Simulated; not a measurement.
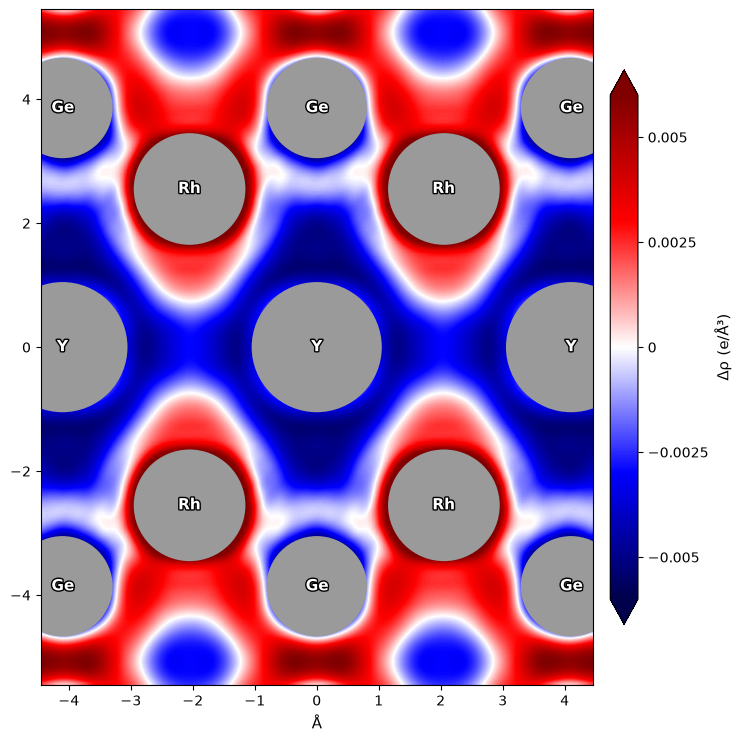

YGe₂Rh₂: difference of two self-consistent densities at the same geometry, ρ(r2SCAN) − ρ(PBE), on the (100) plane of the conventional cell. Grey discs cover the cores, where the PAW densities can't be compared. Cores are masked to 1.0 Å (Y), 0.8 Å (Ge) and 0.9 Å (Rh).

Space group I4/mmm.

Both runs: unnamed code, scalar-relativistic, plane waves and PAW, same cutoff, k-points and PAW files (made with PBE).

Q: How does the change of level move the electrons?

A: Against PBE, and outside the masked cores, the largest gain lies at the edge of the masked core of Rh, and the largest loss, 0.005 e/Å³, lies 1.3 Å from an yttrium nucleus.
- Bader charges are Y +1.67, Ge −0.14 and Rh −0.70 e with PBE and Y +1.77, Ge −0.17 and Rh −0.72 e with r2SCAN. Among metals such charges hang on how the charge between the atoms is shared out.
- At this volume the pressure is 5 GPa with PBE and 2 GPa with r2SCAN.

Run times: 77 s (r2SCAN) and 57 s (base cell), on 2 threads of Arm Neoverse N1, on a shared host.
